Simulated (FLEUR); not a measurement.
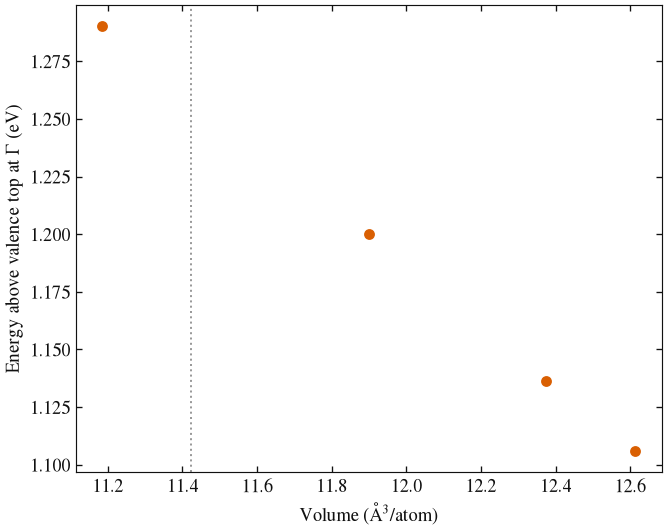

Lowest conduction level at Γ, counted from the valence-band top at Γ. One run is left out (dotted line).

System: wurtzite ZnO, space group P6_3mc, 4 atoms in the cell. The cell is scaled at fixed shape and fractional positions. At 11.90 Å³/atom, a = 3.249 Å, c = 5.206 Å (hexagonal axes). Method: SCAN, all-electron, no spin polarisation, no spin-orbit coupling, 9×9×5 k mesh (FLEUR MaX-R8.1 (later development tree)).

| volume | Γ (eV) |
| --- | --- |
| 11.19 Å³/atom | 1.29 |
| 11.90 Å³/atom | 1.20 |
| 12.38 Å³/atom | 1.14 |
| 12.61 Å³/atom | 1.11 |

**What does the missing run, at 11.42 Å³/atom, give?**

A fit through the other points against the logarithm of the volume gives 1.26 eV at Γ (a straight line). The run itself gives 1.26 eV, within 0.01 eV of the estimate.

The meta-GGA is that of a development version, with a GGA for the radial functions and cores and without core tails. LDA, GGA and most meta-GGA functionals understate gaps.

Time and hardware: 5 timed runs behind this (SCAN equation of state; inputs of 4 atoms) took 5.5 to 7.3 min of wall time each (median 6.3 min), on one thread of Arm Neoverse V2. Launch command: `inpgen -f crystal.txt -profile fastHighL; fleur_MPI`. The hosts were shared, so the times are rough.
